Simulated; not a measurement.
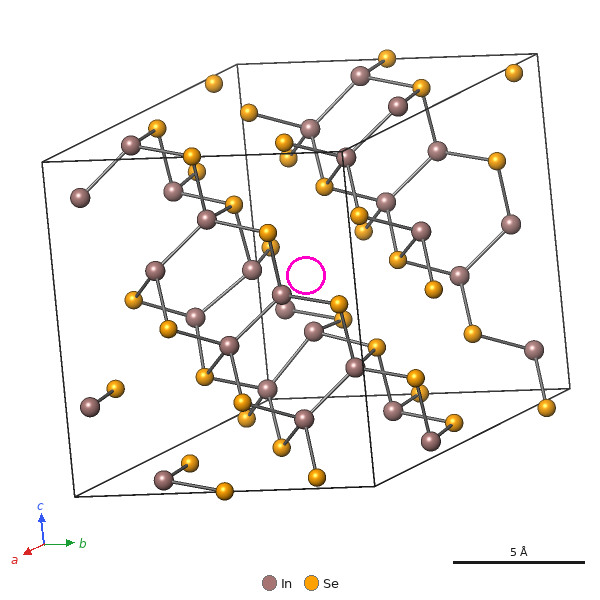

The figure gives a ball-and-stick picture of the atoms, viewed from a general direction. The supercell is outlined; an atom on or near a face, edge or corner is repeated at each equivalent position. The host is InSe, in a cell of 48 sites, and the cell is neutral. A ring marks the defect's site.

> How does this supercell depart from the perfect host?

A selenium vacancy. Around the empty site lie three In at about 2.3 Å.

The atoms were relaxed in the host's cell with DFT PBE+D3(BJ), scalar-relativistic, plane waves, PAW.

Timing: the PBE+D3(BJ) relaxation behind this (47 atoms in its input) took 7.7 min on 4 threads of Intel Xeon at 2.6 GHz (Ice Lake), with a peak memory of 7.3 GiB. The machine was shared with other jobs. The program was a development build.
